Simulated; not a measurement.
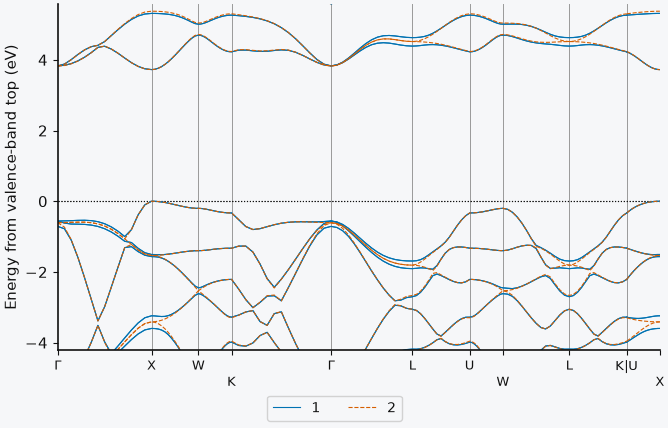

Band structures of fluorite-type HfO$_{2}$, space group Fm-3m, 3 atoms in the primitive cell (cubic a = 5.115 Å), by two methods on the same cell. Each is counted from its own valence-band top.

### Which curve is which? The methods: PBE, PBE+SOC.

1 is PBE+SOC; 2 is PBE. PBE+SOC gives a gap of 3.72 eV along the path and PBE gives a gap of 3.72 eV along the path. Spin-orbit coupling splits levels that are degenerate without it.

Settings. PBE+SOC: built-in PAW, spin-orbit coupling, no magnetisation, 9×9×9 k mesh, 420 eV cutoff, Fermi-Dirac smearing of 0.05 eV. PBE: built-in PAW, no spin polarisation, no spin-orbit coupling, 9×9×9 k mesh, 420 eV cutoff, Fermi-Dirac smearing of 0.05 eV.

Bands are joined in order of energy. LDA, GGA and most meta-GGA functionals understate gaps. The usual form of HfO2 is monoclinic (baddeleyite).

Wall times with 3 atoms in the input: PBE band structure, 0.77 s on 2 threads of AMD EPYC 9R45 (Zen 5); PBE band structure with spin-orbit coupling, 21 s on 2 threads of Arm Neoverse V2. This isn't a like-for-like benchmark. The hosts were shared, and the program was a development build.
